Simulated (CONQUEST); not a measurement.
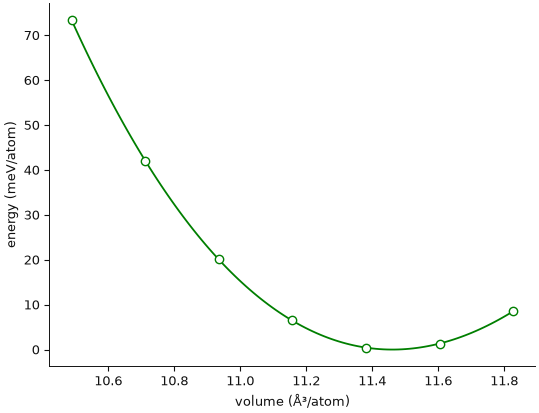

Plotted: energy against volume for ZrO₂, space group P4_2/nmc (No. 137).

Cell as given: a = 3.596 Å, b = 3.596 Å, c = 5.177 Å, α = 90.00°, β = 90.00°, γ = 90.00°; 6 atoms.

Method: DFT in numerical atomic orbitals with pseudopotentials, no spin polarisation; energies at scaled volumes of the given cell, shape and fractions fixed, counted from the fit's minimum, third-order Birch-Murnaghan fit (CONQUEST 1.3). Level: PBE.

- k mesh: 7×7×5
- occupations: Fermi–Dirac
- smearing width: 0.05 eV
- potentials: PseudoDojo NC PBE
- program settings: basis DZ, grid points 40,40,60

> What equilibrium volume and bulk modulus follow from the curve?

A third-order Birch–Murnaghan fit gives V0 = 11.46 Å³/atom, B0 = 246 GPa and B′ = 4.0.

Caveats: small atomic basis; shape and atomic fractions are frozen while scaling, which makes layered, chain and framework solids too stiff.

Run time: the PBE equation of state behind this took 8.8 min of wall time on one thread of Intel Xeon Platinum 8488C (Sapphire Rapids). The host was shared, so the time is rough.
